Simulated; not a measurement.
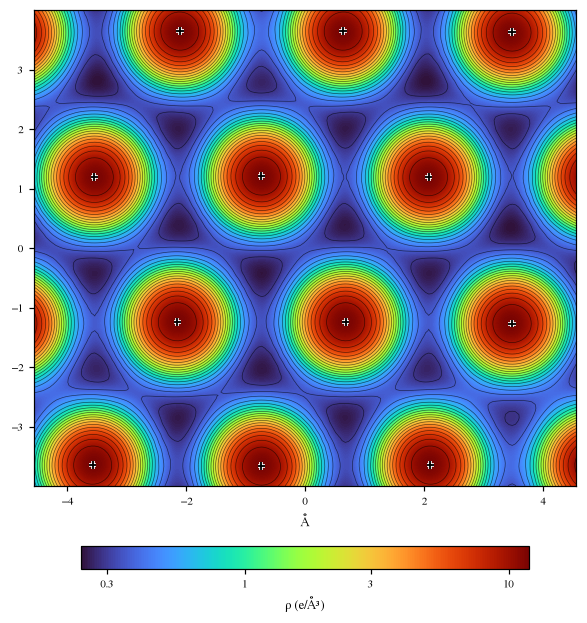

The valence pseudo-density on a plane through atoms (crosses mark nuclei in the plane).

Theory: DFT PBE, scalar-relativistic, plane waves, PAW.

Candidates:
A. Sr₅Ti₅Rh₈O₁₅ (interface cell), a = 3.94 Å, b = 3.94 Å, c = 28.38 Å, α = 90.00°, β = 90.00°, γ = 90.00°. Computed pressure about −2 GPa in this cell; computed without spin polarisation.
B. Rh, a = 3.83 Å, b = 3.83 Å, c = 3.83 Å, α = 90.00°, β = 90.00°, γ = 90.00°. Space group Fm-3m; a structure from a database of computed crystals, not necessarily the ambient phase; computed without spin polarisation.
C. Pt (cell with a defect), a = 8.42 Å, b = 8.42 Å, c = 8.42 Å, α = 60.00°, β = 60.00°, γ = 60.00°. 

> Which candidate gave the map?

Candidate C: Pt on the (001) plane of the calculation cell, which holds Pt. Pt–Pt (2.75 Å): ρ is about 0.39 e/Å³ halfway. Pt–Pt (2.80 Å): ρ at the midpoint is about 0.36 e/Å³.

Wall time of the runs: PBE relaxation (26 atoms), 2.8 min on 4 threads; PBE cell relaxation (2 runs), 18 s to 34 min each on 8 threads. They ran on AMD EPYC (Zen 3). Each time covers all that its run computed. The hosts were shared, and the program was a development build.
